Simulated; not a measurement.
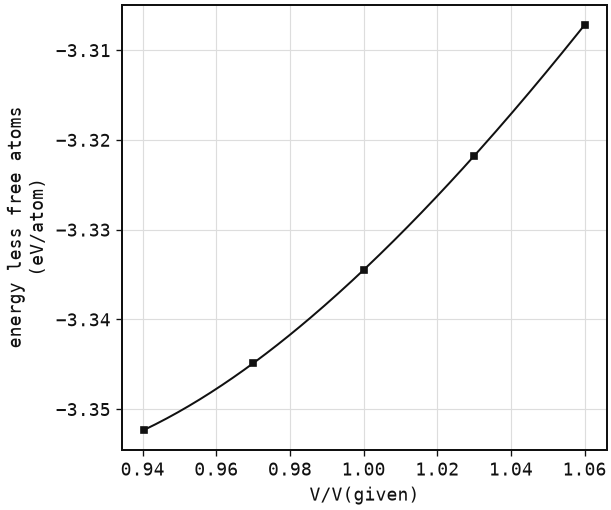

Plotted: energy less free atoms against V/V(given) for RbBr, space group Fm-3m (No. 225).

The given structure:
```
CELL_PARAMETERS angstrom
0.00000 3.45595 3.45595
3.45595 0.00000 3.45595
3.45595 3.45595 0.00000
ATOMIC_POSITIONS crystal
Rb 0.00000 0.00000 0.00000
Br 0.50000 0.50000 0.50000
```

Computed with an electronic-structure code: periodic Kohn-Sham DFT of a crystal at fixed atoms, scaled to the stated factor times the given cell; pressure positive in compression, energy less spherical unpolarised free atoms. Level: LDA.

method all-electron LAPW; relativity scalar; k mesh 6×6×6; occupations Fermi–Dirac; smearing width 0.03 eV; basis error target 1 (meV/atom); nucleus Gaussian.

V(given) is 41.28 Å³/atom.

From this curve and the settings, what does the calculation give for the pressure at the same points?

The pressure falls from −0.761 GPa at V/V(given) 0.941 to −1.993 GPa at 1.060.

```csv
V/V(given),pressure (GPa)
0.941,-0.761
0.970,-1.168
1.000,-1.504
1.030,-1.776
1.060,-1.993
```

Note: the volumes run don't bracket the minimum of the energy, so any equilibrium value is extrapolated.

Timing: 5 timed runs behind this (inputs of 2 atoms) took 1.8 to 3.6 s of wall time each (median 2 s), on one thread (processor not recorded). The program was a development build.
